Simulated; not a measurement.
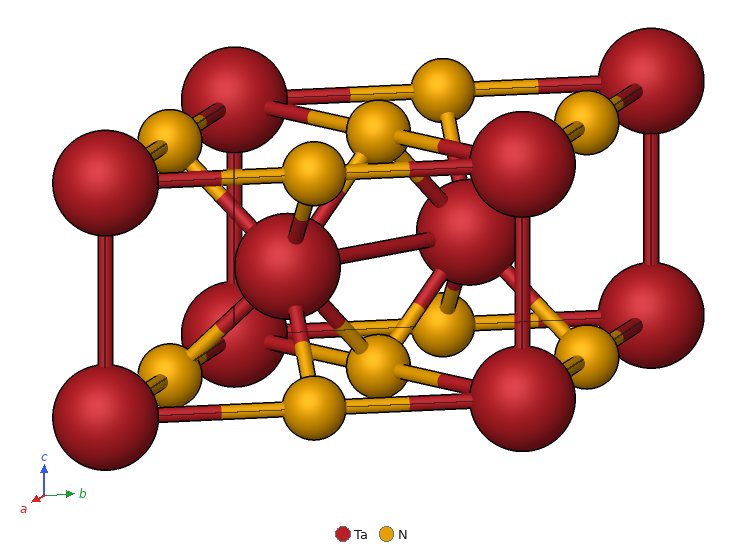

View slightly off an axis, drawn as a ball-and-stick model. The parallelepiped is the conventional unit cell.

TaN, space group P6/mmm (No. 191), a = 5.28 Å, b = 5.28 Å, c = 2.96 Å, α = 90.00°, β = 90.00°, γ = 120.00°.

Method used: DFT r2SCAN, scalar-relativistic, plane waves, PAW. It ran with cutoff 500 eV, a 9×9×12 sampling of the Brillouin zone, Gaussian smearing of 0.1 eV, no spin polarisation.

**Predict the gap.**

No gap: in this calculation bands cross the Fermi level.

**Which way would the volume go on relaxing?**

The computed pressure is -10.8 GPa (stretched: it would shrink). The stress isn't hydrostatic: its largest component is 16.8 GPa in size.

Provenance: a structure as deposited in the Crystallography Open Database. The cell was then strained or its atoms displaced on purpose. It went into a calculation with the program.

At this level of theory the cell isn't at rest (stretched, at -11 GPa), so its distances can differ from those at equilibrium, the more so the softer the solid.

Cost: the r2SCAN single point behind this (6 atoms in its input) took 45 s on one thread (processor not recorded). The program was a development build.
